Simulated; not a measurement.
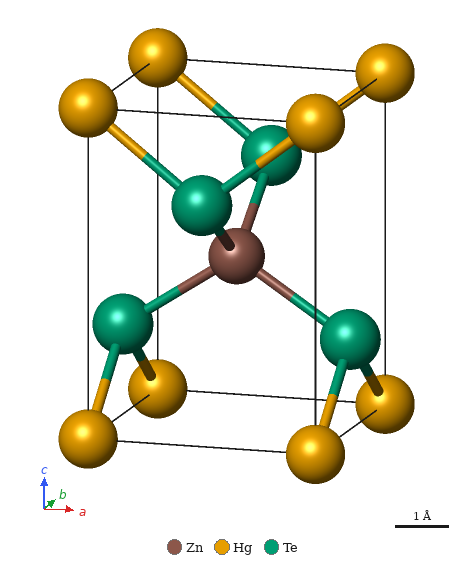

Shown here is a ball-and-stick view of the crystal, taken slightly off an axis. The lines enclose the conventional unit cell; boundary atoms appear with their images. Cell: a = 4.52 Å, b = 4.52 Å, c = 6.45 Å, α = 90.00°, β = 90.00°, γ = 90.00°.

The cell started as a structure listed in the Materials Project. Earlier steps of the study may have refined or changed the cell and positions. It went into a calculation with the program.

What structure is drawn here?

Answer. Formula: ZnHgTe$_{2}$. The lattice is primitive tetragonal and the space group P-4m2 (No. 115). The cell comprises 1 formula unit: 1 Zn, 1 Hg, 2 Te. Each Zn atom is coordinated by four Te in a tetrahedral arrangement at about 2.7 Å. Hg is coordinated by four Te in a tetrahedral arrangement at about 2.9 Å. Around each Te lie two Zn and two Hg in a tetrahedral arrangement (about 2.7 Å to Zn, 2.9 Å to Hg). The bonds build a three-dimensional framework.

Setup: DFT r2SCAN, scalar-relativistic, plane waves, PAW; 500 eV cutoff, Brillouin-zone sampling on a 10×10×8 mesh, Gaussian smearing of 0.1 eV, no spin polarisation.

What is the band gap, if any?

Answer. A semiconductor at this level, with a gap of 0.36 eV, direct.

What charge does Bader's analysis assign to each element?

Answer. Zn +0.62 e; Hg +0.19 e; Te -0.40 e.

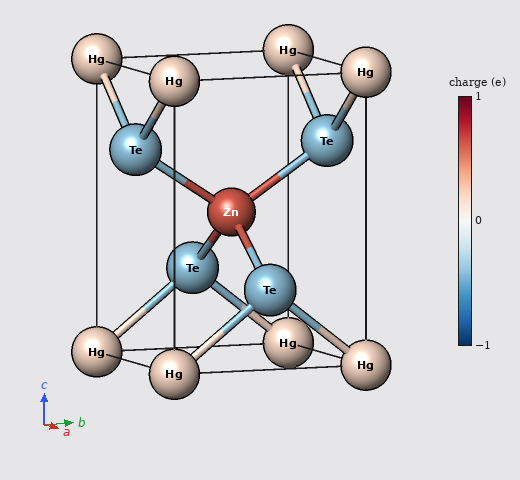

The atoms coloured by those charges. The run's cell of 4 atoms is drawn.

Do the forces and the stress vanish for this geometry?

Answer. No. The largest force is 0.01 eV/Å. The pressure is -1.4 GPa, so the cell would contract.

Time and hardware: the r2SCAN single point behind this (4 atoms in its input) took 6 min on one thread (processor not recorded). Launch command: `dft run input.yaml --threads 1 --pin off --max-ram 2560MiB --backend cpu --events-out ev --progress --plain --runs-dir out`. The program was a development build.
